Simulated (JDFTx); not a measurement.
## CdTe: single-point calculation at one volume of an equation of state

CdTe (F-43m, 2 atoms in the cell), computed with Kohn-Sham DFT of a periodic cell, r2SCAN, SG15-PBE-1.2, no spin polarisation (JDFTx 1.7.0 (patched build)).

The structure derives from an entry of the Crystallography Open Database. It belongs to a series of runs on one base structure; here: volume scaled by 1.0.

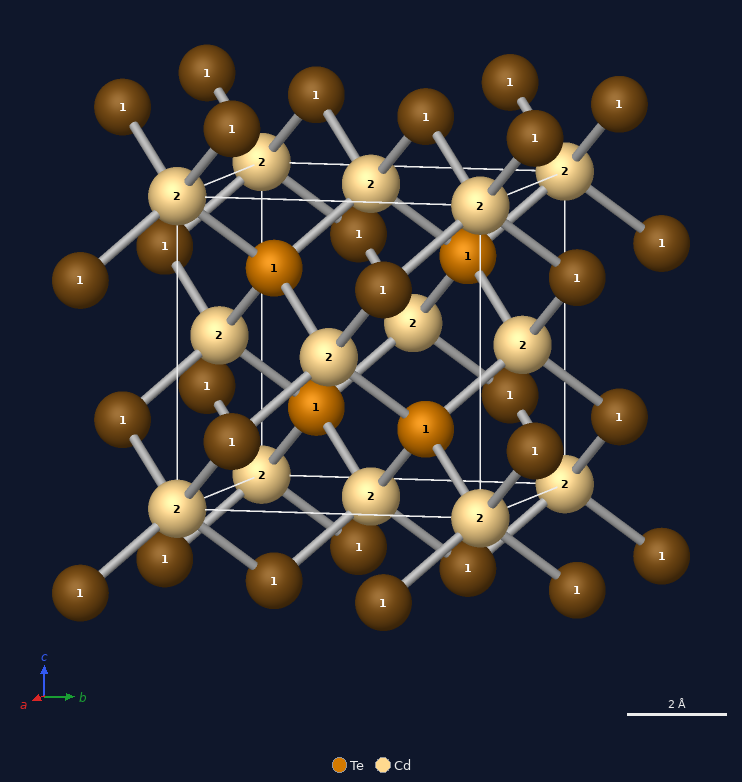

Fig. 1: The structure (ball-and-stick view of the cell 4 times as large as that of the calculation, set on its symmetry axes, seen slightly off an axis; neighbours outside the cell are drawn fainter; atoms are numbered from 1 in the order of the input). An atom can appear more than once, as a periodic image. Near neighbours in the periodic cell (some may lie outside the picture): Te has 4 Cd at 2.78 Å; Cd has 4 Te at 2.78 Å.

## Results in brief

| quantity | value |
| --- | --- |
| outcome | converged |
| space group (tolerance 0.01 Å) | F-43m (216) |
| electrons treated | 36 |
| free energy | −6596.9938 eV |
| gap on the k-point mesh | 1.14 eV |
| pressure | 2.88 GPa |
| largest force (length of the vector) | under 0.001 eV/Å |
| hardware | 1 thread of Intel Xeon (Granite Rapids), 64 GiB of memory available, shared host |
| wall time | 4.1 min |
| peak memory | 0.27 GiB |

## Remarks

Points of doubt noted for this run: coarse mesh; metagga forces on grid.

## Input file
```
lattice Face-Centered Cubic 12.1131444589
coords-type Lattice
ion Te     0.7500000000     0.7500000000     0.7500000000 1
ion Cd     0.0000000000     0.0000000000     0.0000000000 1

ion-species pseudo/Te.upf
ion-species pseudo/Cd.upf
elec-cutoff 40 320
elec-ex-corr mgga-x-r2scan mgga-c-r2scan
kpoint-folding 4 4 4
elec-smearing Fermi 0.0018374661
elec-n-bands 25
electronic-SCF nIterations 100 energyDiffThreshold 1e-09
electronic-minimize nIterations 30 energyDiffThreshold 1e-7
forces-output-coords Cartesian

dump-name run.$VAR
dump End Ecomponents EigStats BandEigs Kpoints Forces Stress ElecDensity KEdensity
```

Launched with:
```bash
jdftx -c 1 -i CdTe.in -o CdTe.out
```

## The program's output
```
*************** JDFTx 1.7.0 (patched build) ***************

Input parsed successfully to the following command list (including defaults):
[... the input with its defaults ...]

---------- Setting up symmetries ----------

Found 48 point-group symmetries of the bravais lattice
Found 24 space-group symmetries with basis
Applied RMS atom displacement 0 bohrs to make symmetries exact.

---------- Initializing the Grid ----------
R =
[            0      6.05657      6.05657  ]
[      6.05657            0      6.05657  ]
[      6.05657      6.05657            0  ]
unit cell volume = 444.335
G =
[  -0.518708   0.518708   0.518708  ]
[   0.518708  -0.518708   0.518708  ]
[   0.518708   0.518708  -0.518708  ]
Minimum fftbox size, Smin = [  72  72  72  ]
Chosen fftbox size, S = [  72  72  72  ]

---------- Initializing tighter grid for wavefunction operations ----------
R =
[            0      6.05657      6.05657  ]
[      6.05657            0      6.05657  ]
[      6.05657      6.05657            0  ]
unit cell volume = 444.335
G =
[  -0.518708   0.518708   0.518708  ]
[   0.518708  -0.518708   0.518708  ]
[   0.518708   0.518708  -0.518708  ]
Minimum fftbox size, Smin = [  52  52  52  ]
Chosen fftbox size, S = [  54  54  54  ]

---------- Exchange Correlation functional ----------
Initialized LibXC exchange functional 'Re-regularized SCAN exchange by Furness et al'
Initialized LibXC correlation functional 'Re-regularized SCAN correlation by Furness et al'

---------- Setting up pseudopotentials ----------
Width of ionic core gaussian charges (only for fluid interactions / plotting) set to 0

Reading pseudopotential file 'pseudo/Te.upf':
  'Te' pseudopotential, 'PBE' functional
  Generated using ONCVPSP code by D. R. Hamann
  16 valence electrons, 0 orbitals, 6 projectors, 602 radial grid points, with lMax = 2
  Core radius for overlap checks: 2.40 bohrs.

Reading pseudopotential file 'pseudo/Cd.upf':
  'Cd' pseudopotential, 'PBE' functional
  Generated using ONCVPSP code by D. R. Hamann
  20 valence electrons, 0 orbitals, 6 projectors, 602 radial grid points, with lMax = 2
  Core radius for overlap checks: 2.66 bohrs.

Initialized 2 species with 2 total atoms.

Folded 1 k-points by 4x4x4 to 64 k-points.

---------- Setting up k-points, bands, fillings ----------
Adding inversion symmetry to k-mesh for non-inversion-symmetric unit cell.
Reduced to 8 k-points under symmetry.
Computing the number of bands and number of electrons
Calculating initial fillings.
nElectrons:  36.000000   nBands: 25   nStates: 8

----- Setting up reduced wavefunction bases (one per k-point) -----
average nbasis = 5367.953 , ideal nbasis = 5369.016

---------- Setting up ewald sum ----------
Optimum gaussian width for ewald sums = 2.750790 bohr.
Real space sum over 1331 unit cells with max indices [  5  5  5  ]
Reciprocal space sum over 2197 terms with max indices [  6  6  6  ]

---------- Allocating electronic variables ----------
Initializing wave functions:  (No orbitals for LCAO)  bandwidth-limited random numbers

Setting the auxilliary hamiltonian equal to the subspace hamiltonian.

-------- Electronic minimization -----------
Will mix electronic and kinetic density at each iteration.
	FillingsUpdate:  mu: +1.675593383  nElectrons: 36.000000
	FillingsUpdate:  mu: -1.457553378  nElectrons: 36.000000
SCF: Cycle:  0   F: -218.830260390592628   dF: -9.095e+01   |Residual|: 7.916e+00   |deigs|: 3.298e+00
	FillingsUpdate:  mu: -1.100570662  nElectrons: 36.000000
SCF: Cycle:  1   F: -230.556037488492450   dF: -1.173e+01   |Residual|: 1.499e+01   |deigs|: 6.060e-01
	FillingsUpdate:  mu: -3.849435881  nElectrons: 36.000000
SCF: Cycle:  2   F: +58.901143852608456   dF: +2.895e+02   |Residual|: 1.356e+02   |deigs|: 7.290e+01
	FillingsUpdate:  mu: -2.153500282  nElectrons: 36.000000
SCF: Cycle:  3   F: -207.287951377865426   dF: -2.662e+02   |Residual|: 3.520e+01   |deigs|: 7.211e+01
	FillingsUpdate:  mu: -2.160702877  nElectrons: 36.000000
SCF: Cycle:  4   F: -200.570176849768472   dF: +6.718e+00   |Residual|: 3.746e+01   |deigs|: 9.015e-02
	FillingsUpdate:  mu: -1.799928950  nElectrons: 36.000000
SCF: Cycle:  5   F: -210.239738770545046   dF: -9.670e+00   |Residual|: 3.330e+01   |deigs|: 5.156e-01
	FillingsUpdate:  mu: -0.396253591  nElectrons: 36.000000
SCF: Cycle:  6   F: -232.824593670569101   dF: -2.258e+01   |Residual|: 1.713e+01   |deigs|: 1.795e+00
	FillingsUpdate:  mu: -0.519228950  nElectrons: 36.000000
SCF: Cycle:  7   F: -234.407486844354537   dF: -1.583e+00   |Residual|: 1.411e+01   |deigs|: 2.783e-01
	FillingsUpdate:  mu: -0.119933252  nElectrons: 36.000000
SCF: Cycle:  8   F: -238.429818370218157   dF: -4.022e+00   |Residual|: 8.762e+00   |deigs|: 6.269e-01
	FillingsUpdate:  mu: -7.553039029  nElectrons: 36.000000
SCF: Cycle:  9   F: +247.812267744129713   dF: +4.862e+02   |Residual|: 7.245e+01   |deigs|: 3.225e+02
	FillingsUpdate:  mu: -948.071962381  nElectrons: 36.000000
SCF: Cycle: 10   F: +623.553405801203212   dF: +3.757e+02   |Residual|: 1.475e+02   |deigs|: 2.012e+03
	FillingsUpdate:  mu: +3.315304836  nElectrons: 36.000000
SCF: Cycle: 11   F: -132.814497697785725   dF: -7.564e+02   |Residual|: 1.464e+01   |deigs|: 2.310e+03
	FillingsUpdate:  mu: -10.452423743  nElectrons: 36.000000
SCF: Cycle: 12   F: +302.046956397400947   dF: +4.349e+02   |Residual|: 8.988e+01   |deigs|: 7.871e+01
	FillingsUpdate:  mu: +1.019398378  nElectrons: 36.000000
SCF: Cycle: 13   F: -210.216665575396604   dF: -5.123e+02   |Residual|: 4.876e+00   |deigs|: 7.695e+01
	FillingsUpdate:  mu: -0.196365894  nElectrons: 36.000000
SCF: Cycle: 14   F: -236.736956391069128   dF: -2.652e+01   |Residual|: 6.176e+00   |deigs|: 1.272e+00
	FillingsUpdate:  mu: -0.125526500  nElectrons: 36.000000
SCF: Cycle: 15   F: -238.955666068251901   dF: -2.219e+00   |Residual|: 7.872e+00   |deigs|: 3.267e-01
	FillingsUpdate:  mu: +0.002865585  nElectrons: 36.000000
SCF: Cycle: 16   F: -239.796916770926401   dF: -8.413e-01   |Residual|: 6.271e+00   |deigs|: 2.963e-01
	FillingsUpdate:  mu: +0.144151816  nElectrons: 36.000000
SCF: Cycle: 17   F: -241.331438535480544   dF: -1.535e+00   |Residual|: 2.776e+00   |deigs|: 3.494e-01
	FillingsUpdate:  mu: +0.260250724  nElectrons: 36.000000
SCF: Cycle: 18   F: -242.168830524552305   dF: -8.374e-01   |Residual|: 9.760e-01   |deigs|: 2.842e-01
	FillingsUpdate:  mu: +0.344595378  nElectrons: 36.000000
SCF: Cycle: 19   F: -242.366805824865025   dF: -1.980e-01   |Residual|: 1.858e+00   |deigs|: 2.137e-01
	FillingsUpdate:  mu: +0.287873053  nElectrons: 36.000000
SCF: Cycle: 20   F: -242.328228122594595   dF: +3.858e-02   |Residual|: 7.553e-01   |deigs|: 1.531e-01
	FillingsUpdate:  mu: +0.298583406  nElectrons: 36.000000
SCF: Cycle: 21   F: -242.361019141871196   dF: -3.279e-02   |Residual|: 6.932e-01   |deigs|: 2.317e-02
	FillingsUpdate:  mu: +0.338874839  nElectrons: 36.000000
SCF: Cycle: 22   F: -242.433151557718986   dF: -7.213e-02   |Residual|: 1.775e-01   |deigs|: 9.414e-02
	FillingsUpdate:  mu: +0.341273921  nElectrons: 36.000000
SCF: Cycle: 23   F: -242.434587250903974   dF: -1.436e-03   |Residual|: 6.463e-02   |deigs|: 5.807e-03
	FillingsUpdate:  mu: +0.342857300  nElectrons: 36.000000
SCF: Cycle: 24   F: -242.434896934442804   dF: -3.097e-04   |Residual|: 5.162e-02   |deigs|: 8.337e-03
	FillingsUpdate:  mu: +0.341391788  nElectrons: 36.000000
SCF: Cycle: 25   F: -242.435038434618832   dF: -1.415e-04   |Residual|: 1.838e-02   |deigs|: 4.073e-03
	FillingsUpdate:  mu: +0.340878106  nElectrons: 36.000000
SCF: Cycle: 26   F: -242.435048680124680   dF: -1.025e-05   |Residual|: 6.071e-03   |deigs|: 1.413e-03
	FillingsUpdate:  mu: +0.341015518  nElectrons: 36.000000
SCF: Cycle: 27   F: -242.435050154670932   dF: -1.475e-06   |Residual|: 1.856e-03   |deigs|: 7.099e-04
	FillingsUpdate:  mu: +0.340869826  nElectrons: 36.000000
SCF: Cycle: 28   F: -242.435050717228506   dF: -5.626e-07   |Residual|: 6.356e-04   |deigs|: 2.953e-04
	FillingsUpdate:  mu: +0.340849934  nElectrons: 36.000000
SCF: Cycle: 29   F: -242.435050823436001   dF: -1.062e-07   |Residual|: 3.878e-04   |deigs|: 5.948e-05
	FillingsUpdate:  mu: +0.340833282  nElectrons: 36.000000
SCF: Cycle: 30   F: -242.435050841097706   dF: -1.766e-08   |Residual|: 8.827e-05   |deigs|: 2.608e-05
	FillingsUpdate:  mu: +0.340831629  nElectrons: 36.000000
SCF: Cycle: 31   F: -242.435050845286696   dF: -4.189e-09   |Residual|: 3.806e-05   |deigs|: 1.494e-05
	FillingsUpdate:  mu: +0.340828821  nElectrons: 36.000000
SCF: Cycle: 32   F: -242.435050846894740   dF: -1.608e-09   |Residual|: 1.611e-05   |deigs|: 1.503e-05
	FillingsUpdate:  mu: +0.340829401  nElectrons: 36.000000
SCF: Cycle: 33   F: -242.435050847443932   dF: -5.492e-10   |Residual|: 1.422e-05   |deigs|: 1.277e-05
	FillingsUpdate:  mu: +0.340829328  nElectrons: 36.000000
SCF: Cycle: 34   F: -242.435050847756912   dF: -3.130e-10   |Residual|: 1.347e-05   |deigs|: 5.951e-05
SCF: Converged (|Delta E|<1.000000e-09 for 2 iters).

Setting wave functions to eigenvectors of Hamiltonian

# Stress tensor in Cartesian coordinates [Eh/a0^3]:
[ -9.78717e-05            0            0  ]
[            0 -9.78717e-05            0  ]
[            0            0 -9.78717e-05  ]

# Ionic positions in lattice coordinates:
ion Te   0.750000000000000   0.750000000000000   0.750000000000000 1
ion Cd   0.000000000000000   0.000000000000000   0.000000000000000 1

# Forces in Cartesian coordinates:
force Te  -0.000000000000000  -0.000000000000000   0.000000000000000 1
force Cd  -0.000000000000000   0.000000000000000  -0.000000000000000 1

# Energy components:
   Eewald =     -145.3342091883333183
       EH =       77.6399137466824243
     Eloc =     -204.3886317891277145
      Enl =      -38.8563458145095524
      Exc =      -22.7696617620413839
       KE =       91.2738839867100609
-------------------------------------
     Etot =     -242.4350508206194945
       TS =        0.0000000271374287
-------------------------------------
        F =     -242.4350508477569122

IonicMinimize: Iter:   0  F: -242.435050847756912  |grad|_K:       -nan
IonicMinimize: None of the convergence criteria satisfied after 0 iterations.

Dumping 'run.eigStats' ...
	eMin: -3.546618 at state 0 ( [ +0.000000 +0.000000 +0.000000 ] spin 0 )
	HOMO: +0.318836 at state 0 ( [ +0.000000 +0.000000 +0.000000 ] spin 0 )
	mu  : +0.340829
	LUMO: +0.360802 at state 0 ( [ +0.000000 +0.000000 +0.000000 ] spin 0 )
	eMax: +0.786632 at state 6 ( [ +0.000000 +0.500000 +0.500000 ] spin 0 )
	HOMO-LUMO gap: +0.041966
	Optical gap  : +0.041966 at state 0 ( [ +0.000000 +0.000000 +0.000000 ] spin 0 )
Done!
```
